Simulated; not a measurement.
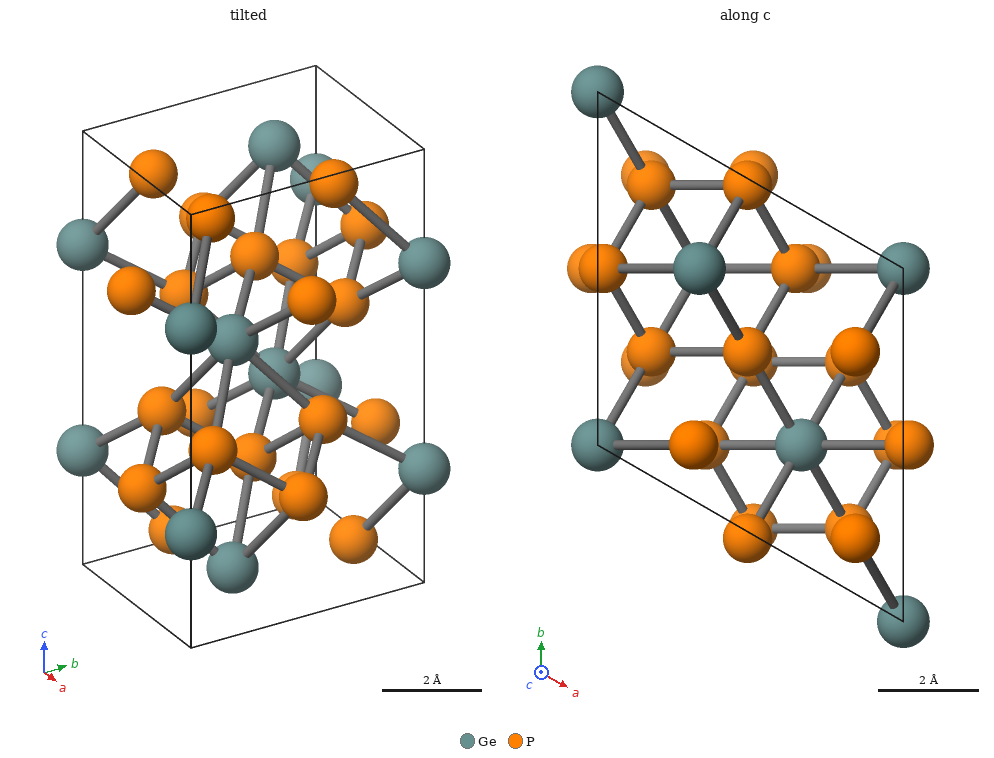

A ball-and-stick rendering, viewed slightly off an axis and along the c axis. The conventional unit cell is drawn as a box.

GeP3, space group R-3m (No. 166), a = 7.123 Å, b = 7.123 Å, c = 9.131 Å, α = 90.00°, β = 90.00°, γ = 120.00°. The structure was taken from a structure as deposited in the Crystallography Open Database. Earlier steps of the study may have refined or changed the cell and positions. It was the input of a calculation with the program.

This one geometry was computed with an electronic-structure code (DFT, plane waves, PAW) at three levels of theory: PBE, r2SCAN and PBE with spin-orbit coupling.

### Which level gives the highest pressure at this volume, and what does that say about its equilibrium volume?

Highest: PBE (3.5 GPa) and PBE with spin-orbit coupling (3.5 GPa), which points to the largest equilibrium volume. Lowest, with the smallest volume: r2SCAN (1.8 GPa). Levels within 0.5 GPa of each other can't be told apart.

### How does the band gap change with the level of theory?

All levels give a metal.

### Collect the results in a table.

| level | cutoff (eV) | k-mesh of the run's cell | gap (eV) | pressure (GPa) |
| --- | --- | --- | --- | --- |
| PBE | 420 | 6×6×6 | metal | 3.5 |
| r2SCAN | 500 | 6×6×6 | metal | 1.8 |
| PBE with spin-orbit coupling | 420 | 6×6×6 | metal | 3.5 |

Gaps are taken on the k-mesh, the band path or extra points of each run.

Cost: 3 timed runs behind this (inputs of 8 atoms) took 6.6 to 22 s of wall time each, on 2 threads of AMD EPYC 7R13 (Zen 3), plus one NVIDIA H100 GPU for one of the runs. For example: PBE band structure, 6.6 s on 2 threads; r2SCAN single point, 8.9 s on 2 threads. This isn't a like-for-like benchmark. The hosts were shared, so the times are rough. The program was a development build.
